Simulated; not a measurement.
PbClF

```xyz
6
Lattice="4.1599 0.0000 0.0000 0.0000 4.1599 0.0000 0.0000 0.0000 7.7927" Properties=species:S:1:pos:R:3 pbc="T T T"
Pb    0.0000    2.0800    1.5266
Pb    2.0800    0.0000    6.2661
Cl    0.0000    2.0800    5.1474
Cl    2.0800    0.0000    2.6452
F     0.0000    0.0000    0.0000
F     2.0800    2.0800    0.0000
```

Space group P4/nmm; changed on purpose from its base cell (volume × 1.10, shape and atoms relaxed); computed pressure about −3 GPa in this cell.

The calculation used an electronic-structure code, DFT PBE+D3(BJ), scalar-relativistic, plane waves, PAW.

Question: What can the converged valence pseudo-density and electron localisation function tell about the bonding?

Answer: Pb–F (2.58 Å): the density is about 0.24 e/Å³ at the midpoint; the ELF is about 0.10 at the midpoint (no shared electron pair shows on this line).

Question: Does the calculation give a band gap?

Answer: It is gapped, with a Kohn–Sham gap of 3.3 eV at the computed k-points, an upper bound to the gap of this method.

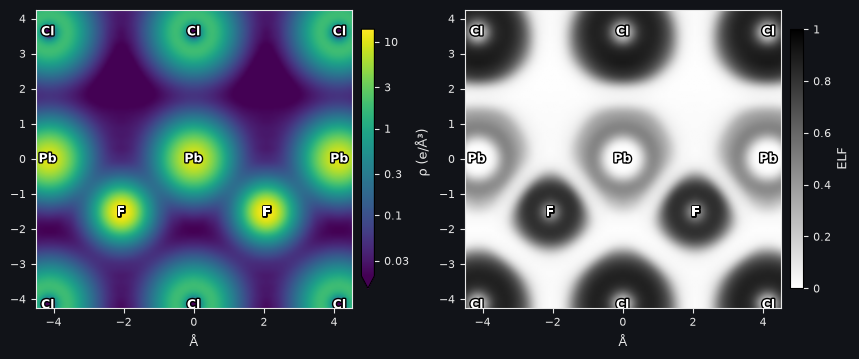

Computed valence pseudo-density and electron localisation function on the (100) plane of the conventional cell, in this order. 

The PBE+D3(BJ) fixed-volume relaxation behind this (6 atoms in its input) took 94 s of wall time on one thread of Arm Neoverse V1, with a peak memory of 0.45 GiB. The command was `dft run input.yaml --threads 1 --pin off --max-ram 2560MiB --backend cpu --events-out ev --progress --plain --runs-dir out`. The host was shared with other jobs. The program was a development build.
